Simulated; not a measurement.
Run report: Al, geometry relaxation (part 2 of 2)

Continued. System: Al (slab, 12 atoms in the cell). Method: DFT PBE, scalar-relativistic, plane waves, PAW, no spin polarisation; cutoff 420 eV, 6×6×1 k-mesh, Gaussian smearing of 0.1 eV. The structure derives from an entry of the Crystallography Open Database. The input holds or restrains some coordinates. It belongs to a series of runs on one base structure; here: clean slab, lower half held.

Geometry of the input (Å; fractional positions):
```
5.7143  0.0000  0.0000
-2.8572  4.9487  0.0000
0.0000  0.0000  21.6657
Al 0.3333  0.1667  0.3923
Al 0.3333  0.6667  0.3923
Al 0.8333  0.1667  0.3923
Al 0.8333  0.6667  0.3923
Al 0.6667  0.3333  0.5000
Al 0.6667  0.8333  0.5000
Al 0.1667  0.3333  0.5000
Al 0.1667  0.8333  0.5000
Al -0.0000  0.5000  0.6077
Al 0.0000  0.0000  0.6077
Al 0.5000  0.5000  0.6077
Al 0.5000  0.0000  0.6077
```

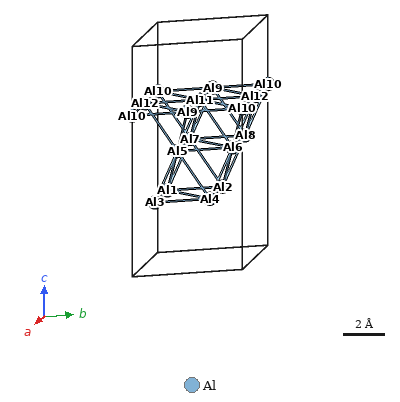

The geometry at step 1 of the log (ball-and-stick view of the cell of the calculation, with the vacuum cut short, seen slightly off an axis; atoms are numbered from 1 in the order of the input).

### Log, continued
```
SCF iter   1: F=—  HF=-6447.215006 eV  |F-HF|=—  |Δ(HF+E_count)|=         —  Δρ=1.64e-3  dr2=1.42e-1  ethr=4.09e-4  p=-0.000 e·Å  D=-3.77e-6 V/Å  ΔV_dip=0.00 eV  dr2_dipole=2.42e-2  V_vac-E_F(+/−)=3.89/3.89 eV  ⟨swp⟩=1.0  Hψ=886  notcnv=0  defer=25
efield: sawtooth ramp at fractional position 0.9800 (handed on by an earlier solve), width 0.0400; the density the first Hamiltonian is built on has a dipole p = -0.000 e·Å; the dipole correction subtracts the counter field D = -3.77e-6 V/Å, which shifts the + side's vacuum level by +0.00 eV against the − side's; the planar-averaged density in the ramp window peaks in size at 2.0e-7 e/Å³
preconditioner: auto → LDOS  [metal: Δε(μ)=0.089 eV  Ē_g=6.135 eV  σ=0.100 eV  W_gap=0.44  n_scr=52 (ndim 8)  ℏωp=9.0 eV  f_vac=0.558  D(μ)=5.27/eV (n_scr^D=8)  β→1.0]
SCF iter   2: F=—  HF=-6447.201747 eV  |F-HF|=—  |Δ(HF+E_count)|=   1.33e-2  Δρ=6.10e-4  dr2=9.44e-3  ethr=3.94e-4  p=0.006 e·Å  D=1.66e-3 V/Å  ΔV_dip=-0.04 eV  dr2_dipole=6.86e-5  V_vac-E_F(+/−)=3.85/3.89 eV  ⟨swp⟩=2.1  Hψ=248  notcnv=0  defer=25
SCF iter   3: F=—  HF=-6447.200471 eV  |F-HF|=—  |Δ(HF+E_count)|=   1.28e-3  Δρ=2.22e-4  dr2=2.01e-3  ethr=2.62e-5  p=0.001 e·Å  D=2.50e-4 V/Å  ΔV_dip=-0.01 eV  dr2_dipole=5.28e-5  V_vac-E_F(+/−)=3.92/3.93 eV  ⟨swp⟩=2.0  Hψ=307  notcnv=0  defer=25
SCF iter   4: F=—  HF=-6447.200324 eV  |F-HF|=—  |Δ(HF+E_count)|=   1.47e-4  Δρ=7.85e-5  dr2=3.09e-4  ethr=5.57e-6  p=0.000 e·Å  D=1.09e-4 V/Å  ΔV_dip=-0.00 eV  dr2_dipole=4.01e-5  V_vac-E_F(+/−)=3.92/3.92 eV  ⟨swp⟩=2.1  Hψ=256  notcnv=0  defer=25
SCF iter   5: F=—  HF=-6447.200318 eV  |F-HF|=—  |Δ(HF+E_count)|=   6.06e-6  Δρ=2.36e-5  dr2=1.21e-5  ethr=8.57e-7  p=-0.000 e·Å  D=-7.89e-6 V/Å  ΔV_dip=0.00 eV  dr2_dipole=5.10e-10  V_vac-E_F(+/−)=3.92/3.92 eV  ⟨swp⟩=2.1  Hψ=267  notcnv=0  defer=25
SCF iter   6: F=—  HF=-6447.200235 eV  |F-HF|=—  |Δ(HF+E_count)|=   8.25e-5  Δρ=5.17e-6  dr2=6.46e-7  ethr=3.37e-8  p=-0.000 e·Å  D=-1.99e-5 V/Å  ΔV_dip=0.00 eV  dr2_dipole=1.32e-7  V_vac-E_F(+/−)=3.92/3.92 eV  ⟨swp⟩=2.6  Hψ=365  notcnv=0  defer=25
iter 7 did not close the SCF: its close was put off until two iterations running show no level that it waits for move by more than its bar (scf_convergence_deferred on its scf_iter line)
SCF iter   7: F=-6447.200236 eV  HF=-6447.200236 eV  |F-HF|=2.85e-8  |Δ(HF+E_count)|=   4.66e-7  Δρ=1.02e-6  dr2=1.60e-8  ethr=2.78e-10  p=-0.000 e·Å  D=-3.13e-5 V/Å  ΔV_dip=0.00 eV  dr2_dipole=1.73e-9  V_vac-E_F(+/−)=3.92/3.92 eV  ⟨swp⟩=22.0  Hψ=1940  notcnv=0
iter 8 did not close the SCF: its close was put off until two iterations running show no level that it waits for move by more than its bar (scf_convergence_deferred on its scf_iter line)
SCF iter   8: F=-6447.200236 eV  HF=-6447.200236 eV  |F-HF|=2.19e-9  |Δ(HF+E_count)|=   3.71e-8  Δρ=2.28e-7  dr2=1.00e-9  ethr=4.45e-11  p=-0.000 e·Å  D=-3.55e-5 V/Å  ΔV_dip=0.00 eV  dr2_dipole=1.35e-10  V_vac-E_F(+/−)=3.92/3.92 eV  ⟨swp⟩=8.3  Hψ=1298  notcnv=0
SCF iter   9: F=-6447.200236 eV  HF=-6447.200236 eV  |F-HF|=1.27e-10  |Δ(HF+E_count)|=   2.79e-9  Δρ=4.81e-8  dr2=9.68e-11  ethr=2.78e-12  p=-0.000 e·Å  D=-3.57e-5 V/Å  ΔV_dip=0.00 eV  dr2_dipole=5.40e-12  V_vac-E_F(+/−)=3.92/3.92 eV  ⟨swp⟩=7.0  Hψ=1147  notcnv=0
SCF 2 converged in 9 iterations: F = -6447.200236 eV  dr2 = 9.68e-11
  greatest PAW one-centre occupation: 0.463 electrons in one spin orbital (limit 2), on the Al atom at site 11 (counted from 0), in its partial waves of l = 0
relax step   2: F+E_penalty+E_count = -6447.20023586 eV  Δ(F+E_penalty+E_count) = -1.158e-2 eV  max|allowed force component| = 4.662e-2 eV/Å  Δτ_max = 0.0893 Å  (9 SCF iters, accepted)
SCF iter   1: F=—  HF=-6447.203255 eV  |F-HF|=—  |Δ(HF+E_count)|=         —  Δρ=4.48e-4  dr2=1.03e-2  ethr=3.08e-4  p=-0.000 e·Å  D=-3.57e-5 V/Å  ΔV_dip=0.00 eV  dr2_dipole=1.75e-3  V_vac-E_F(+/−)=3.92/3.92 eV  ⟨swp⟩=2.0  Hψ=485  notcnv=0  defer=25
efield: sawtooth ramp at fractional position 0.9800 (handed on by an earlier solve), width 0.0400; the density the first Hamiltonian is built on has a dipole p = -0.000 e·Å; the dipole correction subtracts the counter field D = -3.57e-5 V/Å, which shifts the + side's vacuum level by +0.00 eV against the − side's; the planar-averaged density in the ramp window peaks in size at 5.1e-8 e/Å³
preconditioner: auto → LDOS  [metal: Δε(μ)=0.066 eV  Ē_g=6.101 eV  σ=0.100 eV  W_gap=0.35  n_scr=52 (ndim 8)  ℏωp=9.0 eV  f_vac=0.552  D(μ)=6.41/eV (n_scr^D=26)  β→1.0]
SCF iter   2: F=—  HF=-6447.202241 eV  |F-HF|=—  |Δ(HF+E_count)|=   1.01e-3  Δρ=1.55e-4  dr2=7.43e-4  ethr=2.85e-5  p=-0.001 e·Å  D=-3.06e-4 V/Å  ΔV_dip=0.01 eV  dr2_dipole=1.35e-4  V_vac-E_F(+/−)=3.93/3.92 eV  ⟨swp⟩=1.1  Hψ=286  notcnv=0  defer=25
SCF iter   3: F=—  HF=-6447.202169 eV  |F-HF|=—  |Δ(HF+E_count)|=   7.24e-5  Δρ=6.86e-5  dr2=1.50e-4  ethr=2.06e-6  p=-0.000 e·Å  D=-5.90e-5 V/Å  ΔV_dip=0.00 eV  dr2_dipole=2.14e-7  V_vac-E_F(+/−)=3.91/3.91 eV  ⟨swp⟩=2.1  Hψ=316  notcnv=0  defer=25
SCF iter   4: F=—  HF=-6447.202163 eV  |F-HF|=—  |Δ(HF+E_count)|=   5.19e-6  Δρ=1.60e-5  dr2=1.13e-5  ethr=4.16e-7  p=-0.000 e·Å  D=-6.78e-5 V/Å  ΔV_dip=0.00 eV  dr2_dipole=1.52e-6  V_vac-E_F(+/−)=3.92/3.91 eV  ⟨swp⟩=2.1  Hψ=252  notcnv=0  defer=25
SCF iter   5: F=—  HF=-6447.202217 eV  |F-HF|=—  |Δ(HF+E_count)|=   5.34e-5  Δρ=5.39e-6  dr2=5.92e-7  ethr=3.13e-8  p=-0.000 e·Å  D=-2.08e-5 V/Å  ΔV_dip=0.00 eV  dr2_dipole=6.44e-8  V_vac-E_F(+/−)=3.92/3.91 eV  ⟨swp⟩=2.3  Hψ=308  notcnv=0  defer=25
SCF iter   6: F=-6447.202217 eV  HF=-6447.202217 eV  |F-HF|=5.05e-8  |Δ(HF+E_count)|=   3.39e-7  Δρ=1.48e-6  dr2=3.31e-8  ethr=2.78e-10  p=-0.000 e·Å  D=-1.12e-5 V/Å  ΔV_dip=0.00 eV  dr2_dipole=1.87e-9  V_vac-E_F(+/−)=3.91/3.91 eV  ⟨swp⟩=20.7  Hψ=1892  notcnv=0
SCF 3 converged in 6 iterations: F = -6447.202217 eV  dr2 = 3.31e-8
relax step   3: F+E_penalty+E_count = -6447.20221727 eV  Δ(F+E_penalty+E_count) = -1.981e-3 eV  max|allowed force component| = 2.985e-3 eV/Å  Δτ_max = 0.0252 Å  (6 SCF iters, accepted)
WARN: The input density's exchange-correlation potential varies sharply where the density is thin. Do not read a vacuum level from v_tot or v_xc, or from such a field of the output density. On a cell that repeats whose density bears no net charge and no dipole along the vacuum's axis use v_es (v_loc + v_h of the components); under efield.dipole_correction with no amplitude use v_es + v_field, which holds any external_charges[].barrier, or the levels of the report's work_function block, which leave it out; under a non-zero efield.amplitude the vacuum is tilted and has no level; on a cell that repeats and bears such a dipole with no correction it is tilted too, and efield.dipole_correction with no amplitude gives each side of its ramp a level where efield: is served; in a cell that repeats whose density bears a net charge (total_charge, or a fill off its count) it is curved and has none; of a slab under crystal.periodic whose density bears no net charge use v_es, which has a level on each side, short of where the two are joined; of another it falls or rises all the way out and has none; of a slab beside external_charges read slab_vacuum_level instead, which it has where they leave it neutral. The grid or the basis barely resolves most such structure, and the values can differ between equally converged runs; as a rule a tighter scf.convergence.dr2_threshold does not remove it. Where the density itself ripples (under the LDA too) a higher basis.ecutwfc lessens it. The files hold the spikes' plane waves up to the density's cutoff. Files: v_tot and the like, and their columns of v_z.tsv (output.write_potential); v_xc and the like, and their columns of v_comp_z.tsv (output.write_potential_components); where files of the output density stand in their place, no point of their own thin density is over the threshold below, and this is of outcome.potential() and, of a run that writes arrays (npy), the arrays of these names. Measured: with its Gaussian average of σ = 0.25 Å subtracted twice, the exchange-correlation potential is over 0.1 eV at 4 of the grid points where the equally averaged density (valence and model cores) is under 1e-3 e/Å³, and 0.155 eV at the most among them, at an averaged density of 1.1e-7 e/Å³. See output.write_potential in the manual, Limitations
SCF converged after 6 iterations
Free energy (F): -6447.202217 eV
Harris-Foulkes:  -6447.202217 eV  (|F-HF|=5.05e-8)
Internal energy: -6447.171068 eV  (E = F + TS)
E sigma→0 (E₀):  -6447.186642 eV
Entropy (-TS):   -0.031150 eV (-2.596 meV/atom)
Fermi energy:    -0.046910 eV
Dipole field:    D = -0.000044 V/Å  (p = -0.000150 e·Å, saw-weighted, corrected)
Work function:   Φ+ = 3.9152 eV   Φ− = 3.9142 eV
Levels:          The Fermi level and band energies are counted from a zero that moves with the ramp; work functions are not
--- Per-component energies (eV) ---
  E_band       = -148.887127
  E_kinetic    = 260.702236
  E_local      = -6902.800288  (includes V_loc(G=0)·N_el)
  E_nonlocal   = 125.942689
  E_hartree    = 3374.101817
  E_xc         = -469.179803
  E_vxc        = -337.132204  (∫ρ·V_xc dr)
  E_paw        = -5607.805221  (= ΣΔE_a)
  E_vpaw       = -43.796599  (= ΣTr[D̂ρ^β])
  E_aug_tail   = -0.000026  (compensation charges beyond the density's cutoff)
  E_efield     = 0.000000  (sawtooth field / dipole correction)
  E_vefield    = -0.000051  (∫n·V_field dr)
  E_ewald      = 2771.867528
  E_smearing   = -0.031150  (= −TS)
  E_closure    = -0.000000  (closes the sum)
  Σ components = -6447.202217   (vs F -6447.202217, Δ=0.00e0)
--- Forces (eV/Å), atoms counted from 1 ---
  atom   1  Al    -0.00000000    -0.00000000     0.00366020
  atom   2  Al    -0.00000000    -0.00000000     0.00366020
  atom   3  Al    -0.00000000    -0.00000000     0.00366020
  atom   4  Al     0.00000000    -0.00000000     0.00366020
  atom   5  Al    -0.00000000    -0.00000000    -0.00066163
  atom   6  Al    -0.00000000    -0.00000000    -0.00066163
  atom   7  Al    -0.00000000    -0.00000000    -0.00066163
  atom   8  Al    -0.00000000    -0.00000000    -0.00066163
  atom   9  Al     0.00000000     0.00000000    -0.00298466
  atom  10  Al    -0.00000000     0.00000000    -0.00298466
  atom  11  Al     0.00000000     0.00000000    -0.00298466
  atom  12  Al    -0.00000000     0.00000000    -0.00298466
  max |Σ_I F_I| component: 5.57e-5 eV/Å
--- Band table (eV; the first three rows and the last of 7) ---
  k-point 0: bands = ["-10.6117", "-8.9051", "-6.2058", "-4.7391", "-4.7391", "-4.7391", "-4.7074", "-4.7074", "-4.7074", "-3.3281", "-3.3281", "-3.3281", "-3.1002", "-2.7828", "-2.7828", "-2.7828", "-0.4333", "-0.4333", "-0.4333", "-0.1977", "-0.1977", "-0.1977", "0.4556", "2.5494", "2.5494", "2.5494", "2.5974", "2.5974", "2.5974", "2.9072"]
  k-point 1: bands = ["-10.4445", "-8.7391", "-6.4921", "-6.0403", "-5.5229", "-5.5229", "-4.8273", "-3.8857", "-3.8857", "-3.6213", "-3.6213", "-2.9428", "-2.7807", "-2.0305", "-1.9640", "-1.9640", "-1.0404", "-1.0404", "-0.8849", "0.6125", "0.7387", "0.7387", "0.8372", "1.7286", "1.8141", "1.8141", "3.0690", "3.5801", "3.5801", "3.8473"]
  k-point 2: bands = ["-9.9441", "-8.2426", "-7.9606", "-6.2764", "-6.0060", "-6.0060", "-5.5457", "-4.3480", "-4.3480", "-3.6071", "-2.4710", "-2.3154", "-2.3154", "-1.5681", "-1.5681", "-0.6893", "-0.4301", "-0.4301", "-0.1384", "1.0741", "1.1478", "1.1478", "1.3912", "1.6419", "1.6419", "2.3181", "2.3181", "3.0980", "3.3908", "3.3908"]
  k-point 6: bands = ["-8.6186", "-8.6186", "-8.6186", "-6.9280", "-6.9280", "-6.9280", "-4.2429", "-4.2429", "-4.2429", "-2.8467", "-2.8467", "-2.7789", "-1.7032", "-1.2217", "-1.2217", "-1.2217", "-0.9133", "-0.9132", "1.5912", "1.5912", "1.9807", "2.0463", "2.0463", "2.0463", "2.7652", "2.7652", "2.7652", "3.2899", "3.2899", "3.2899"]
--- Relaxed structure (3 steps of the walk, 3 accepted, 0 SCFs on fresh bases) ---
  F+E_penalty+E_count = -6447.20221727 eV   max|allowed force component| = 2.985e-3 eV/Å
  atoms:
    - { symbol: Al, position: [0.33333333333333337, 0.16666666666666666, 0.39232503900000004] }
    - { symbol: Al, position: [0.33333333333333337, 0.6666666666666666, 0.39232503900000004] }
    - { symbol: Al, position: [0.8333333333333334, 0.16666666666666666, 0.39232503900000004] }
    - { symbol: Al, position: [0.8333333333333333, 0.6666666666666666, 0.39232503900000004] }
    - { symbol: Al, position: [0.6666666666666667, 0.33333333333333337, 0.4985264184181575] }
    - { symbol: Al, position: [0.6666666666666667, 0.8333333333333335, 0.4985264184181575] }
    - { symbol: Al, position: [0.16666666666666666, 0.33333333333333337, 0.4985264184181575] }
    - { symbol: Al, position: [0.16666666666666674, 0.8333333333333335, 0.4985264184181575] }
    - { symbol: Al, position: [0.0, 0.5, 0.6047167603066569] }
    - { symbol: Al, position: [-8.301493973692334e-19, 5.383608231783164e-34, 0.6047167603066569] }
    - { symbol: Al, position: [0.5, 0.5, 0.6047167603066569] }
    - { symbol: Al, position: [0.5, 5.2538827322221235e-34, 0.6047167603066569] }
```

### Trajectory as extended XYZ (Å, eV, eV/Å), 3 frames, from step=1 to step=3
```
12
Lattice="5.7143 0.0000 0.0000 -2.8572 4.9487 0.0000 0.0000 0.0000 21.6657" Properties=species:S:1:pos:R:3:forces:R:3 step=1 energy=-6447.18866
Al    1.4286    0.8248    8.5000    0.0000   0.0000   0.0968
Al    0.0000    3.2992    8.5000    0.0000   0.0000   0.0968
Al    4.2857    0.8248    8.5000    0.0000   0.0000   0.0968
Al    2.8572    3.2992    8.5000    0.0000   0.0000   0.0968
Al    2.8572    1.6496   10.8329    0.0000   0.0000   0.0002
Al    1.4286    4.1239   10.8329    0.0000   0.0000   0.0002
Al    0.0000    1.6496   10.8329    0.0000   0.0000   0.0002
Al   -1.4286    4.1239   10.8329    0.0000   0.0000   0.0002
Al   -1.4286    2.4744   13.1657    0.0000   0.0000  -0.0970
Al    0.0000    0.0000   13.1657    0.0000   0.0000  -0.0970
Al    1.4286    2.4744   13.1657    0.0000   0.0000  -0.0970
Al    2.8572    0.0000   13.1657    0.0000   0.0000  -0.0970
12
Lattice="5.7143 0.0000 0.0000 -2.8572 4.9487 0.0000 0.0000 0.0000 21.6657" Properties=species:S:1:pos:R:3:forces:R:3 step=2 energy=-6447.20024
Al    1.4286    0.8248    8.5000    0.0000   0.0000  -0.0395
Al    0.0000    3.2992    8.5000    0.0000   0.0000  -0.0395
Al    4.2857    0.8248    8.5000    0.0000   0.0000  -0.0395
Al    2.8572    3.2992    8.5000    0.0000   0.0000  -0.0395
Al    2.8572    1.6496   10.7894    0.0000   0.0000  -0.0071
Al    1.4286    4.1239   10.7894    0.0000   0.0000  -0.0071
Al    0.0000    1.6496   10.7894    0.0000   0.0000  -0.0071
Al   -1.4286    4.1239   10.7894    0.0000   0.0000  -0.0071
Al   -1.4286    2.4744   13.0764    0.0000   0.0000   0.0466
Al    0.0000    0.0000   13.0764    0.0000   0.0000   0.0466
Al    1.4286    2.4744   13.0764    0.0000   0.0000   0.0466
Al    2.8572    0.0000   13.0764    0.0000   0.0000   0.0466
12
Lattice="5.7143 0.0000 0.0000 -2.8572 4.9487 0.0000 0.0000 0.0000 21.6657" Properties=species:S:1:pos:R:3:forces:R:3 step=3 energy=-6447.20222
Al    1.4286    0.8248    8.5000    0.0000   0.0000   0.0037
Al    0.0000    3.2992    8.5000    0.0000   0.0000   0.0037
Al    4.2857    0.8248    8.5000    0.0000   0.0000   0.0037
Al    2.8572    3.2992    8.5000    0.0000   0.0000   0.0037
Al    2.8572    1.6496   10.8009    0.0000   0.0000  -0.0007
Al    1.4286    4.1239   10.8009    0.0000   0.0000  -0.0007
Al    0.0000    1.6496   10.8009    0.0000   0.0000  -0.0007
Al   -1.4286    4.1239   10.8009    0.0000   0.0000  -0.0007
Al   -1.4286    2.4744   13.1016    0.0000   0.0000  -0.0030
Al    0.0000    0.0000   13.1016    0.0000   0.0000  -0.0030
Al    1.4286    2.4744   13.1016    0.0000   0.0000  -0.0030
Al    2.8572    0.0000   13.1016    0.0000   0.0000  -0.0030
```

### Results in brief

```tsv
quantity	value
outcome	converged under the restraints of the input
electrons treated	36
free energy	−6447.2022 eV
work function, top face	3.92 eV
work function, bottom face	3.91 eV
Fermi energy	−0.047 eV
gap on the k-point mesh	none (metallic)
final volume	612.67 Å³
work function (upper face)	3.92 eV
largest force (length of the vector) at the end, held atoms and coordinates included	0.004 eV/Å
hardware	4 threads of Arm Neoverse V2, 24 GiB of memory available, shared host
wall time	9.5 s (CPU time 36 s)
peak memory	0.81 GiB
```

Warnings of the run: the exchange-correlation potential is rough where the density is thin.
